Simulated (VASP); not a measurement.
**Cd: geometry relaxation (part 2 of 2)**

The same run, continued: Cd (Im-3m, 1 atom in the cell); Kohn-Sham DFT of a periodic cell, SCAN, VASP PAW PBE potentials, recommended, no spin polarisation (VASP 6.6.1); cutoff 600 eV, 10×10×10 k-mesh, fermi-dirac of 0.05 eV. The structure derives from a Materials Project entry. It belongs to a series of runs on one base structure; here: xc = SCAN.

Geometry of the input (Å; fractional positions):
```
-1.7843  1.7843  1.7843
1.7843  -1.7843  1.7843
1.7843  1.7843  -1.7843
Cd 0.0000  0.0000  0.0000
```

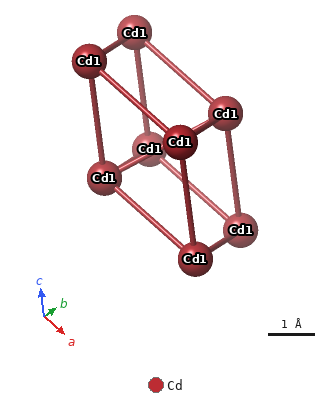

**Figure 1.** The geometry at step 2 of the log (ball-and-stick view of the cell of the calculation, seen slightly off an axis; atoms are numbered from 1 in the order of the input).

**Parts of OUTCAR, continued**
```
--------------------------------------- Ionic step        1  -------------------------------------------

 number of electron      11.9999997 magnetization

 Free energy of the ion-electron system (eV)
  ---------------------------------------------------
  ext. energy  EPLUGINS =         0.00000000
  ---------------------------------------------------
  free energy    TOTEN  =       -30.31109302 eV

  energy without entropy =      -30.30529176  energy(sigma->0) =      -30.30819239

------------------------ aborting loop because EDIFF is reached ----------------------------------------

  FORCE on cell =-STRESS in cart. coord.  units (eV):
  Direction    XX          YY          ZZ          XY          YZ          ZX
  --------------------------------------------------------------------------------------
  -------------------------------------------------------------------------------------
  Total       -0.2970621     -0.2970621     -0.2970621     -0.0000000      0.0000000     -0.0000000
  in kB      -20.9448944    -20.9448944    -20.9448944     -0.0000000      0.0000000     -0.0000000
  external PRESSURE =     -20.9448944 kB  Pullay stress =       0.0000000 kB

 VOLUME and BASIS-vectors are now :
 -----------------------------------------------------------------------------
  energy-cutoff  :      600.00
  volume of cell :       22.72
      direct lattice vectors                 reciprocal lattice vectors
    -1.784322000  1.784322000  1.784322000     0.000000000  0.280218481  0.280218481
     1.784322000 -1.784322000  1.784322000     0.280218481  0.000000000  0.280218481
     1.784322000  1.784322000 -1.784322000     0.280218481  0.280218481  0.000000000

 POSITION                                       TOTAL-FORCE (eV/Angst)
 -----------------------------------------------------------------------------------
      0.00000      0.00000      0.00000         0.000000     -0.000000     -0.000000
 -----------------------------------------------------------------------------------
    total drift:                               -0.000000     -0.000000     -0.000000

  FREE ENERGIE OF THE ION-ELECTRON SYSTEM (eV)
  ---------------------------------------------------
  free  energy   TOTEN  =       -30.3110930156 eV

  energy  without entropy=      -30.3052917587  energy(sigma->0) =      -30.30819239

--------------------------------------- Ionic step        2  -------------------------------------------

 number of electron      12.0000002 magnetization

------------------------ aborting loop because EDIFF is reached ----------------------------------------

  FORCE on cell =-STRESS in cart. coord.  units (eV):
  Direction    XX          YY          ZZ          XY          YZ          ZX
  --------------------------------------------------------------------------------------
  -------------------------------------------------------------------------------------
  Total       -0.0445646     -0.0445646     -0.0445646      0.0000000     -0.0000000      0.0000000
  in kB       -3.2811656     -3.2811656     -3.2811656      0.0000000     -0.0000000      0.0000000
  external PRESSURE =      -3.2811656 kB  Pullay stress =       0.0000000 kB

 VOLUME and BASIS-vectors are now :
 -----------------------------------------------------------------------------
  energy-cutoff  :      600.00
  volume of cell :       21.76
      direct lattice vectors                 reciprocal lattice vectors
    -1.758750765  1.758750765  1.758750765     0.000000000  0.284292698  0.284292698
     1.758750765 -1.758750765  1.758750765     0.284292698  0.000000000  0.284292698
     1.758750765  1.758750765 -1.758750765     0.284292698  0.284292698  0.000000000

 POSITION                                       TOTAL-FORCE (eV/Angst)
 -----------------------------------------------------------------------------------
      1.75875      1.75875      1.75875         0.000000     -0.000000     -0.000000
 -----------------------------------------------------------------------------------
    total drift:                                0.000000      0.000000      0.000000

  FREE ENERGIE OF THE ION-ELECTRON SYSTEM (eV)
  ---------------------------------------------------
  free  energy   TOTEN  =       -30.3174984217 eV

  energy  without entropy=      -30.3130000650  energy(sigma->0) =      -30.31524924

--------------------------------------- Ionic step        3  -------------------------------------------

 number of electron      12.0000003 magnetization

------------------------ aborting loop because EDIFF is reached ----------------------------------------

  FORCE on cell =-STRESS in cart. coord.  units (eV):
  Direction    XX          YY          ZZ          XY          YZ          ZX
  --------------------------------------------------------------------------------------
  -------------------------------------------------------------------------------------
  Total        0.0110597      0.0110597      0.0110597      0.0000000      0.0000000     -0.0000000
  in kB        0.8205915      0.8205915      0.8205915      0.0000000      0.0000000     -0.0000000
  external PRESSURE =       0.8205915 kB  Pullay stress =       0.0000000 kB

 VOLUME and BASIS-vectors are now :
 -----------------------------------------------------------------------------
  energy-cutoff  :      600.00
  volume of cell :       21.59
      direct lattice vectors                 reciprocal lattice vectors
    -1.754237560  1.754237560  1.754237560     0.000000000  0.285024110  0.285024110
     1.754237560 -1.754237560  1.754237560     0.285024110  0.000000000  0.285024110
     1.754237560  1.754237560 -1.754237560     0.285024110  0.285024110  0.000000000

 POSITION                                       TOTAL-FORCE (eV/Angst)
 -----------------------------------------------------------------------------------
      0.00000      0.00000      0.00000        -0.000000      0.000000      0.000000
 -----------------------------------------------------------------------------------
    total drift:                               -0.000000     -0.000000     -0.000000

  FREE ENERGIE OF THE ION-ELECTRON SYSTEM (eV)
  ---------------------------------------------------
  free  energy   TOTEN  =       -30.3173526372 eV

  energy  without entropy=      -30.3130806612  energy(sigma->0) =      -30.31521665

--------------------------------------- Ionic step        4  -------------------------------------------

 number of electron      12.0000003 magnetization

 Free energy of the ion-electron system (eV)
  ---------------------------------------------------
  ext. energy  EPLUGINS =         0.00000000
  ---------------------------------------------------
  free energy    TOTEN  =       -30.31741679 eV

  energy without entropy =      -30.31310167  energy(sigma->0) =      -30.31525923

 E-fermi :   3.0449     XC(G=0): -11.8805     alpha+bet : -6.8016

 val. band max:        3.0046007716   @ k =  -0.4000   0.4000   0.4000
 cond. band min:       3.0822642041   @ k =  -0.4000  -0.4000   0.1000
 fundamental gap:      0.0776634325
 Fermi energy:         3.0448705415

 k-point     1 :       0.0000    0.0000    0.0000
  band No.  band energies     occupation
      1      -6.8678      2.00000
      2      -6.8678      2.00000
      3      -6.8676      2.00000
      4      -6.4444      2.00000
      5      -6.1830      2.00000
      6      -6.1830      2.00000
      7      19.1847      0.00000
      8      19.1847      0.00000
      9      19.1847      0.00000
     10      20.0800      0.00000

 k-point     2 :       0.1000    0.0000    0.0000
  band No.  band energies     occupation
      1      -6.9021      2.00000
      2      -6.8676      2.00000
      3      -6.7684      2.00000
      4      -6.2387      2.00000
      5      -6.1816      2.00000
      6      -6.1253      2.00000
      7      16.4847      0.00000
      8      18.1819      0.00000
      9      18.5623      0.00000
     10      18.8083      0.00000

 k-point     3 :       0.2000    0.0000    0.0000
  band No.  band energies     occupation
      1      -6.9911      2.00000
      2      -6.9405      2.00000
      3      -6.4997      2.00000
      4      -6.2819      2.00000
      5      -6.1769      2.00000
      6      -5.2006      2.00000
      7      12.2365      0.00000
      8      16.2587      0.00000
      9      16.3397      0.00000
     10      18.1509      0.00000

 k-point     4 :       0.3000    0.0000    0.0000
  band No.  band energies     occupation
      1      -7.1069      2.00000
      2      -7.0994      2.00000
      3      -6.2751      2.00000
      4      -6.1685      2.00000
      5      -6.1470      2.00000
      6      -3.6488      2.00000
      7       8.1927      0.00000
      8      14.4580      0.00000
      9      14.7314      0.00000
     10      17.6186      0.00000

 k-point     5 :       0.4000    0.0000    0.0000
  band No.  band energies     occupation
      1      -7.2700      2.00000
      2      -7.1856      2.00000
      3      -6.2370      2.00000
      4      -6.1596      2.00000
      5      -5.8422      2.00000
      6      -1.5325      2.00000
      7       4.5565      0.00000
      8      13.2018      0.00000
      9      13.7723      0.00000
     10      17.2975      0.00000

 [... the levels of 18 k-points are left out ...]

 k-point    24 :      -0.3000    0.3000    0.1000
  band No.  band energies     occupation
      1      -7.0136      2.00000
      2      -6.9931      2.00000
      3      -6.4047      2.00000
      4      -6.2449      2.00000
      5      -6.1645      2.00000
      6      -3.3168      2.00000
      7       8.4422      0.00000
      8      13.1076      0.00000
      9      13.9069      0.00000
     10      18.3377      0.00000

 [... further k-points ...]

------------------------ aborting loop because EDIFF is reached ----------------------------------------

  FORCE on cell =-STRESS in cart. coord.  units (eV):
  Direction    XX          YY          ZZ          XY          YZ          ZX
  --------------------------------------------------------------------------------------
  -------------------------------------------------------------------------------------
  Total       -0.0004785     -0.0004785     -0.0004785      0.0000000     -0.0000000      0.0000000
  in kB       -0.0354508     -0.0354508     -0.0354508      0.0000000     -0.0000000      0.0000000
  external PRESSURE =      -0.0354508 kB  Pullay stress =       0.0000000 kB

 VOLUME and BASIS-vectors are now :
 -----------------------------------------------------------------------------
  energy-cutoff  :      600.00
  volume of cell :       21.63
      direct lattice vectors                 reciprocal lattice vectors
    -1.755134910  1.755134910  1.755134910     0.000000000  0.284878386  0.284878386
     1.755134910 -1.755134910  1.755134910     0.284878386  0.000000000  0.284878386
     1.755134910  1.755134910 -1.755134910     0.284878386  0.284878386  0.000000000

 POSITION                                       TOTAL-FORCE (eV/Angst)
 -----------------------------------------------------------------------------------
     -0.00000      0.00000      0.00000         0.000000     -0.000000      0.000000
 -----------------------------------------------------------------------------------
    total drift:                               -0.000000     -0.000000     -0.000000

  FREE ENERGIE OF THE ION-ELECTRON SYSTEM (eV)
  ---------------------------------------------------
  free  energy   TOTEN  =       -30.3174167890 eV

  energy  without entropy=      -30.3131016722  energy(sigma->0) =      -30.31525923

 reached required accuracy - stopping structural energy minimisation
```

**CONTCAR**
```
Cd
   1.00000000000000
    -1.7551349103514553    1.7551349103514553    1.7551349103514553
     1.7551349103514553   -1.7551349103514553    1.7551349103514553
     1.7551349103514553    1.7551349103514553   -1.7551349103514553
  Cd
     1
Direct
     0.0000000000000000    0.0000000000000000    0.0000000000000000

  0.00000000E+00  0.00000000E+00  0.00000000E+00
```

**Trajectory as extended XYZ (Å, eV, eV/Å), 4 frames, from step=0 to step=3**
```
1
Lattice="-1.7843 1.7843 1.7843 1.7843 -1.7843 1.7843 1.7843 1.7843 -1.7843" Properties=species:S:1:pos:R:3:forces:R:3 step=0 energy=-30.31109
Cd    0.0000    0.0000    0.0000    0.0000   0.0000   0.0000
1
Lattice="-1.7588 1.7588 1.7588 1.7588 -1.7588 1.7588 1.7588 1.7588 -1.7588" Properties=species:S:1:pos:R:3:forces:R:3 step=1 energy=-30.31750
Cd    1.7588    1.7588    1.7588    0.0000   0.0000   0.0000
1
Lattice="-1.7542 1.7542 1.7542 1.7542 -1.7542 1.7542 1.7542 1.7542 -1.7542" Properties=species:S:1:pos:R:3:forces:R:3 step=2 energy=-30.31735
Cd    0.0000    0.0000    0.0000    0.0000   0.0000   0.0000
1
Lattice="-1.7551 1.7551 1.7551 1.7551 -1.7551 1.7551 1.7551 1.7551 -1.7551" Properties=species:S:1:pos:R:3:forces:R:3 step=3 energy=-30.31742
Cd    0.0000    0.0000    0.0000    0.0000   0.0000   0.0000
```

**Summary**

| quantity | value |
| --- | --- |
| outcome | converged |
| space group (tolerance 0.01 Å) | Im-3m (229) |
| electrons treated | 12 |
| free energy | −30.3174 eV |
| Fermi energy | 3.045 eV |
| gap on the k-point mesh | none (metallic) |
| pressure | 0.00 GPa |
| final volume | 21.63 Å³ |
| largest force (length of the vector) at the end | under 0.001 eV/Å |
| final cell | a = 3.040 Å, b = 3.040 Å, c = 3.040 Å, α = 109.47°, β = 109.47°, γ = 109.47° |
| hardware | 1 thread of Intel Xeon (Sapphire Rapids), 288 GiB of memory available, shared host |
| wall time | 3 min |
| peak memory | 0.18 GiB |
